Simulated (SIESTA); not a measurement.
# Energy of LiBr along an even scaling of the cell

System: LiBr (Fm-3m, 2 atoms in the cell).
Method: Kohn-Sham DFT of a periodic cell, PBE, PseudoDojo 0.4 standard, converted to PSML, no spin polarisation (SIESTA 5.4.2).

The 7 runs differ only in the geometry, by an even scaling of the cell at fixed fractional positions. The structure derives from an entry of the Crystallography Open Database.

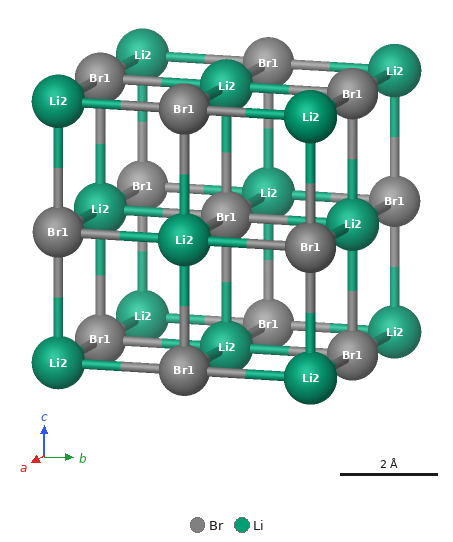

Figure 1. The structure of run 4 (ball-and-stick view of the cell 4 times as large as that of the calculation, set on its symmetry axes, seen slightly off an axis; atoms are numbered from 1 in the order of the input).

**Input file of run 4**
```
SystemName                      LiBr
SystemLabel                     LiBr
NumberOfSpecies                 2
NumberOfAtoms                   2
%block ChemicalSpeciesLabel
  1  35 Br
  2   3 Li
%endblock ChemicalSpeciesLabel

UseStructFile                   true

%block kgrid.MonkhorstPack
    8   0   0  0.0
    0   8   0  0.0
    0   0   8  0.0
%endblock kgrid.MonkhorstPack
XC.Functional                   GGA
XC.Authors                      PBE
PAO.BasisSize                   DZP
PAO.EnergyShift                 0.002 Ry
Mesh.Cutoff                     800 Ry
OccupationFunction              FD
ElectronicTemperature           0.05 eV
MaxSCFIterations                120
SCF.MustConverge                false
SCF.Mixer.Method                Pulay
SCF.Mixer.Weight                0.25
SCF.Mixer.History               8
SCF.DM.Tolerance                5.0e-05
SCF.H.Tolerance                 1.0e-03 eV
WriteForces                     true
Charge.Mulliken                 end
%block PAO.PolarizationScheme
  Li non-perturbative
%endblock PAO.PolarizationScheme
%block PAO.Basis
  Li 3
  n=1 0 1
    2.890
  n=2 0 2
    9.500 0.000
  n=2 1 1
    9.500
%endblock PAO.Basis
```

**File LiBr.STRUCT_IN of run 4**
```
   0.0000000000     2.7506500000     2.7506500000
   2.7506500000     0.0000000000     2.7506500000
   2.7506500000     2.7506500000     0.0000000000
2
1  35    0.5000000000     0.5000000000     0.5000000000
2   3    0.0000000000     0.0000000000     0.0000000000
```

Command:
```bash
siesta < LiBr.fdf > LiBr.out 2>&1
```

Lattice vectors (Å) and fractional positions of run 4:
```
   0.000000    2.750650    2.750650
   2.750650    0.000000    2.750650
   2.750650    2.750650    0.000000
Br  0.500000  0.500000  0.500000
Li  0.000000  0.000000  0.000000
```

Run 2 differs from it as follows:
```diff
-   0.0000000000     2.7506500000     2.7506500000
-   2.7506500000     0.0000000000     2.7506500000
-   2.7506500000     2.7506500000     0.0000000000
+   0.0000000000     2.7134744969     2.7134744969
+   2.7134744969     0.0000000000     2.7134744969
+   2.7134744969     2.7134744969     0.0000000000
```

**Results, with one run withheld**

```tsv
run	volume per atom (Å³)	free energy per atom, from the lowest run given (meV)	pressure (GPa)	gap on the mesh (eV)
1	19.563	9.50	2.25	5.46
2	19.979	?	?	?
3	20.395	1.57	0.88	5.24
4	20.812	0.17	0.33	5.13
5	21.228	0.00	−0.18	5.03
6	21.644	1.12	−0.67	4.94
7	22.060	3.42	−1.07	4.85
```

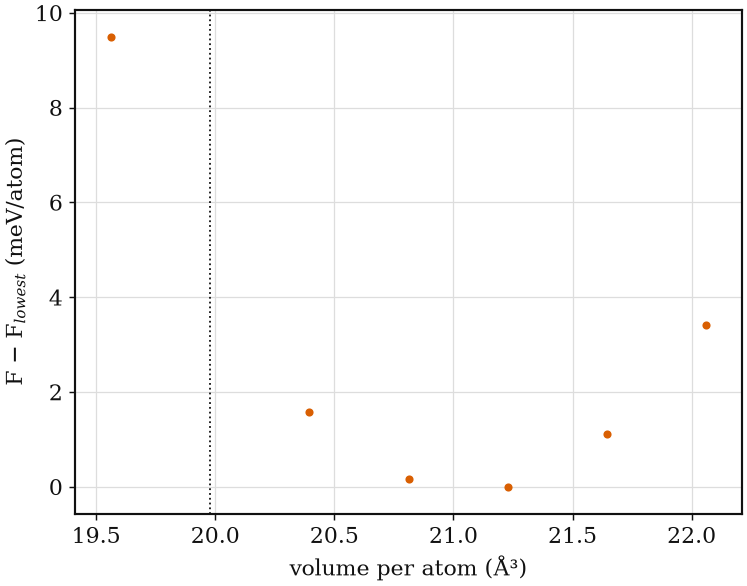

Figure 2. Free energy per atom of the runs given; the dotted line marks run 2.

What should run 2 give?

A cubic polynomial in V^(−2/3) (the Birch–Murnaghan form), fitted to the 6 runs given, misses them by at most 0.06 meV per atom. With x = V^(−2/3) − 0.13170 Å⁻², it reads F = −0.047623 + 232.8 x + 2.1958e+05 x² + 6.4463e+05 x³ (meV per atom). At run 2 it gives 4.68 meV per atom, and the run itself gives 4.62. The slope of the fit gives a pressure −dF/dV of 1.51 GPa there, and the run prints 1.51 GPa. The fit has its minimum at 21.050 Å³ per atom, where V d²F/dV² gives 25.4 GPa: the bulk modulus at this level, since symmetry fixes the shape and the positions. The gap on the mesh goes, without turning, from 5.46 eV in run 1 to 4.85 eV in run 7; run 2 has 5.35 eV. These are gaps of this functional on this mesh, which can miss the band edges; they aren't the measured gap.

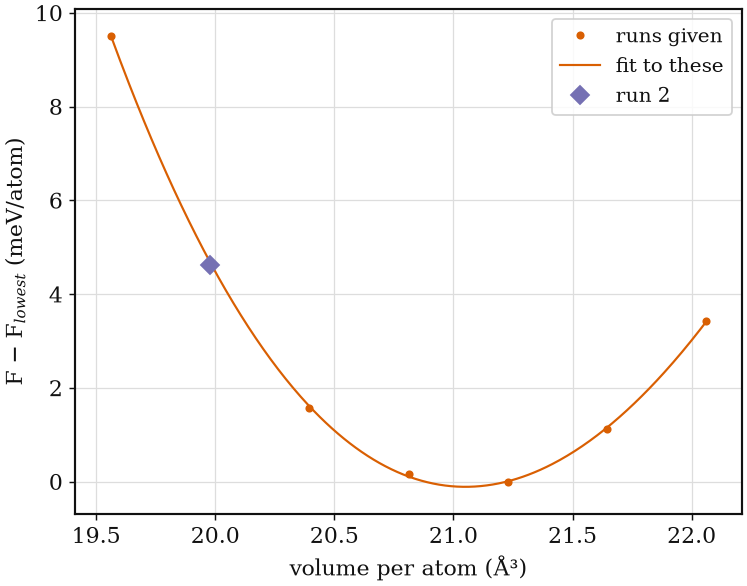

Figure 3. The fit and the withheld run.

**Some lines of the output (run 2)**
```
[...]
outcell: Cell volume (Ang**3)        :     39.9583
stepf: Fermi-Dirac step function
siesta: Etot    =      -627.062782
siesta: FreeEng =      -627.062782
        iscf     Eharris(eV)        E_KS(eV)     FreeEng(eV)     dDmax    Ef(eV) dHmax(eV)
siesta: E_KS(eV) =             -627.0677
siesta: E_KS - E_eggbox =      -627.0677
siesta: Etot    =      -627.067676
siesta: FreeEng =      -627.067676
siesta:         Fermi =      -5.122368
siesta: Cell volume =         39.958321 Ang**3
    Orbital volume contribution        =           2.226392 eV
```

Notes: Points of doubt noted for this run: mulliken charges of long orbitals. With a small basis of atomic orbitals these values can differ much from converged plane-wave results.

Time and hardware: 7 timed runs behind this (PBE single point; inputs of 2 atoms) needed 17 to 24 s of wall time each (median 20 s), on one thread of Intel Xeon 6975P-C (Granite Rapids). The hosts were shared with other jobs, which can slow a run.
